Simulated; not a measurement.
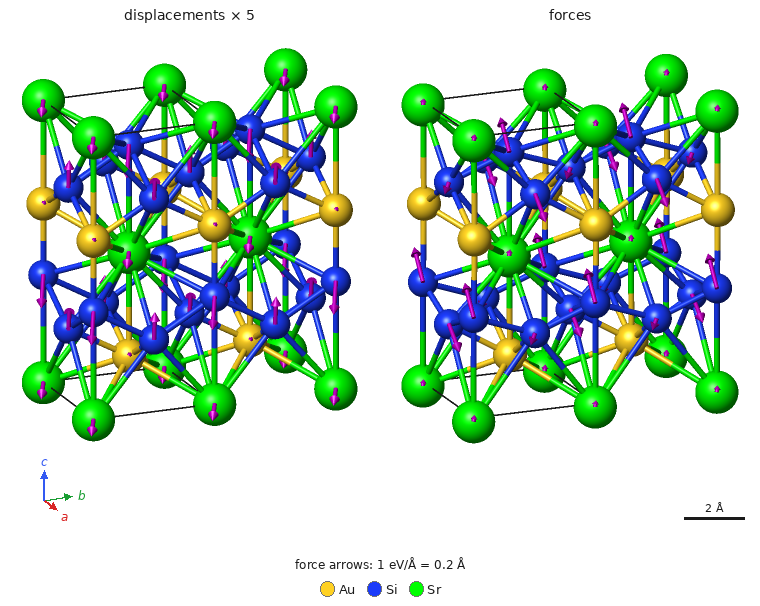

Left: solid SrSi₃Au (built on the SrSi3Au-type type), with purple arrows for the displacements applied to it (without the part that the change of the cell carries along). Right: the displaced structure with the computed forces. Besides, the cell is strained by +0.5 % roughly along [1 2 0], −0.1 % roughly along [0 1 −2], −2.4 % roughly along [2 −1 0] (volume −2.0 %). Style: ball-and-stick. Shown: the conventional cell (2 times the calculation's cell), repeated 1 × 2 × 1 with one cell outlined, from a free direction. Lengths and directions refer to the drawn axes.

These are results of DFT r2SCAN, scalar-relativistic, plane waves, PAW, not measurements. Settings: plane-wave cutoff 500 eV; k-point mesh 10 × 10 × 10; occupations gaussian; smearing width 0.05 eV; no spin polarisation.

How do the forces relate to the distortion?

Answer. Atoms are displaced by up to 0.31 Å (root mean square over those that move 0.21 Å) relative to the cell: Au 0.03 Å along [0 3 2], Sr 0.15 Å along [3 −2 −1]. No relaxation follows. Energy change: +307 meV per atom. Pressure: 0.0 GPa before, 9.0 GPa after. The principal stresses (compression positive) are 19.2 GPa roughly along [3 0 −1], 6.3 GPa roughly along b, 1.4 GPa along [3 −1 2]. The largest force is 6.9 eV/Å, on a Si atom. The forces mostly point back along the displacements (cosine −0.85). It is metallic before and after. Among the bonded contacts that change: Si–Si 2.531 → 2.003 to 2.825 Å, Si–Sr 3.275 → 2.956 to 3.338 Å, Si–Sr 3.381 → 3.237 to 3.692 Å, Au–Si 2.522 → 2.456 to 2.718 Å. The space group (tolerance 0.01 Å) goes from I4mm (No. 107) to P1 (No. 1).

Wall-clock times with 5 atoms in the input: r2SCAN fixed-volume relaxation, 17 s; r2SCAN single point, 17 s. They ran on 4 threads of AMD EPYC 9R45 (Zen 5). Launch command: `dft run input.yaml --threads 4 --pin off --max-ram 7168MiB --backend cpu --events-out ev --progress --plain --runs-dir out`. This isn't a like-for-like benchmark. The hosts were shared, and the program was a development build.
